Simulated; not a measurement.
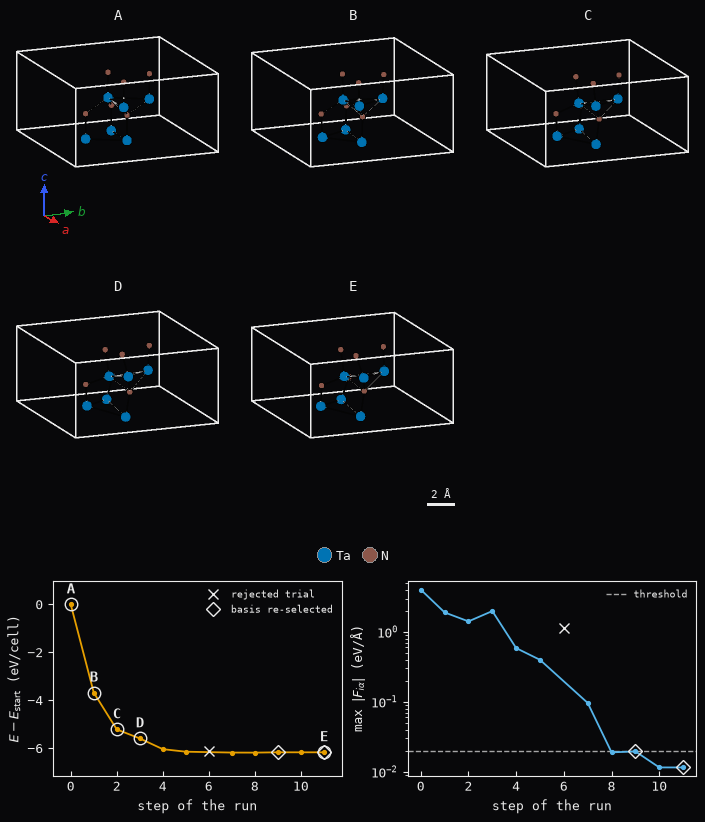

Frames of a relaxation of a wire of composition TaN, marked on the history of the run. A ball-and-stick model of the cell of the calculation, with the vacuum cut short, seen slightly off an axis.

Case: wire along [0 0 1], 12 atoms a period.

These are results of an electronic-structure code, DFT PBE, scalar-relativistic, plane waves, PAW, not measurements. Settings: plane-wave cutoff 420 eV; k-point mesh 1 × 1 × 9; occupations gaussian; smearing width 0.05 eV; collinear spin; cell relaxed at fixed a, b, alpha, beta, gamma; force threshold 0.02 eV/Å; at most 45 steps.

Q: Describe the path.

A: Over 8 accepted moves (11 points after the start) the energy falls by 6.169 eV per cell of the calculation. The largest force component goes from 4 to 0.012 eV/Å. The line search rejected the trial step at point 6 of the run, counted from 0. The SCF was repeated twice at an unchanged geometry on a basis and grid sized afresh for the cell, which shifted the energy by 13.5 meV per cell of the calculation at most. The largest moves relative to the centre of the atoms, 0.45 Å, are those of Ta atoms. Largest moves by element: Ta 0.45 Å, N 0.31 Å. Along the periodic axis the drawn cell goes c 6.105 → 5.740 Å (−6.0 %). Among the contacts that change: Ta–Ta 3.554 → 2.893 Å, Ta–Ta 3.152 → 2.510 Å, Ta–Ta 3.554 → 3.258 Å, N–Ta 2.114 → 1.962 Å. Among the angles between lasting bonds that change: Ta–N–Ta 96.4° → 72.4°, Ta–N–Ta 120.6° → 98.4°, N–Ta–N 96.4° → 118.4°. The program noted that the starting moments weren't kept. Energy changes below include the shifts from bases selected anew. From step 0 to 1: Ta atoms move most (0.19 Å), energy −3.680 eV per cell of the calculation. From step 1 to 2: N atoms move most (0.19 Å), energy −1.535 eV per cell of the calculation. From step 2 to 3: Ta atoms move most (0.20 Å), energy −0.375 eV per cell of the calculation. From step 3 to 11: N atoms move most (0.12 Å), energy −0.579 eV per cell of the calculation.

```tsv
step	E − E(0), meV/atom	largest force component, eV/Å	note
0	0.00	4.0171	
1	-306.64	1.8977	
2	-434.60	1.4129	
3	-465.86	1.9842	
4	-503.22	0.5864	
5	-512.00	0.3982	
6	-507.85	1.1509	rejected
7	-515.01	0.0964	
8	-515.20	0.0189	
9	-514.08	0.0196	same geometry, new basis
10	-514.15	0.0115	
11	-514.10	0.0115	same geometry, new basis
```

Run time: the PBE cell relaxation behind this (12 atoms in its input) needed 12 min on 4 threads of Arm Neoverse V2, with a peak memory of 2.9 GiB. Launch command: `dft run input.yaml --threads 4 --pin off --max-ram 11264MiB --backend cpu --events-out ev --progress --plain --runs-dir out`. The host was shared, so the time is rough. The program was a development build.
